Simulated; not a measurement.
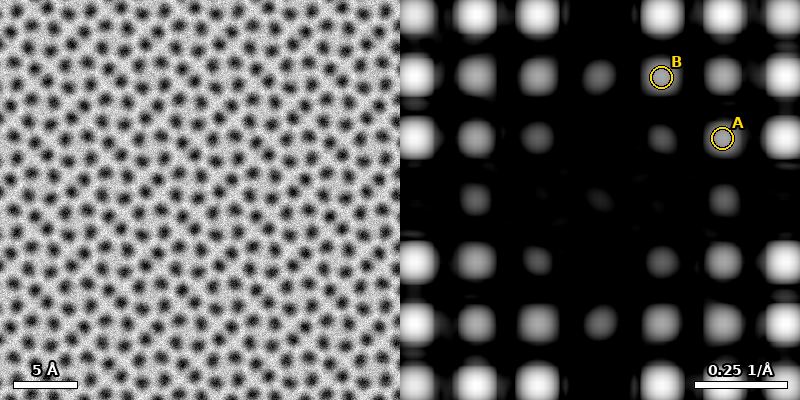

Phase-contrast TEM-like image of a crystal. Simulated in the weak-phase-object approximation with neutral-atom potentials: 80 kV, Cs = 10 µm, defocus −78 Å (negative is underfocus), defocus spread 8 Å, aperture 0.92 1/Å. Shot noise was added.

The right panel is the modulus of the image's Fourier transform on a logarithmic scale.

Which lattice spacings do the marked spots stand for, and what angle do A and B enclose?

Answer. A: 2.7 Å, B: 2.7 Å; A and B enclose about 37°.

The crystal is Ge (P4_32_12, No. 96) along [001]; the spots are (-2 -1 0) and (-1 -2 0). Structure: the end point of a relaxation with the program, DFT, r2SCAN, plane waves (500 eV) with PAW, scalar-relativistic.

The r2SCAN relaxation behind this (12 atoms in its input) took 2.2 min of wall time on 2 threads (processor not recorded). The program was a development build.
